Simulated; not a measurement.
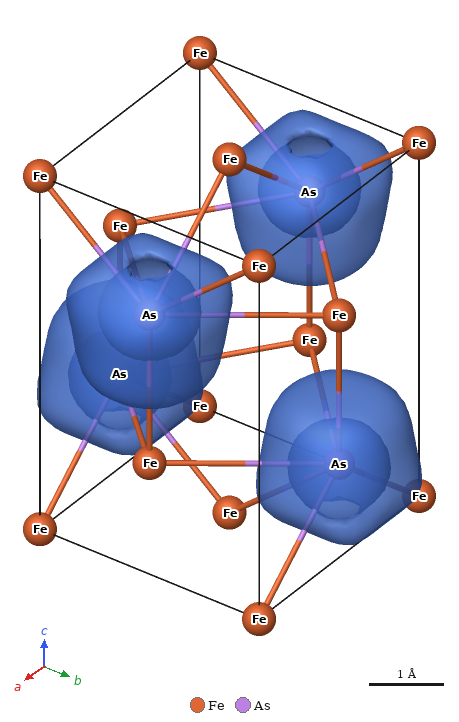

Fe₂As. Isosurface of the electron localisation function at 0.55 (blue), seen at an oblique angle. Core shells and regions of very low density are left out. Sticks mark near contacts.

Space group P4/nmm; computed pressure about −14 GPa in this cell; spin-polarised.

Computed with an electronic-structure code, DFT LDA, scalar-relativistic, plane waves, PAW.

Question: Identify the bonds, lone pairs and shells in this picture.

Answer: At this value the surface marks out two regions wrapped around As (the valence shell of each), counted in one cell of 6 atoms. Regions shared between cells count once. Along the contacts the grid gives the following. Fe–As (2.39 Å): the ELF is about 0.40 at the midpoint. Fe–As (2.61 Å): the ELF is about 0.35 at the midpoint.

Cost: the LDA single point behind this (6 atoms in its input) took 9 min (wall time) on one thread of Intel Xeon at 2.5 GHz (Skylake/Cascade Lake), with a peak memory of 0.98 GiB. The host was shared, and the program was a development build.
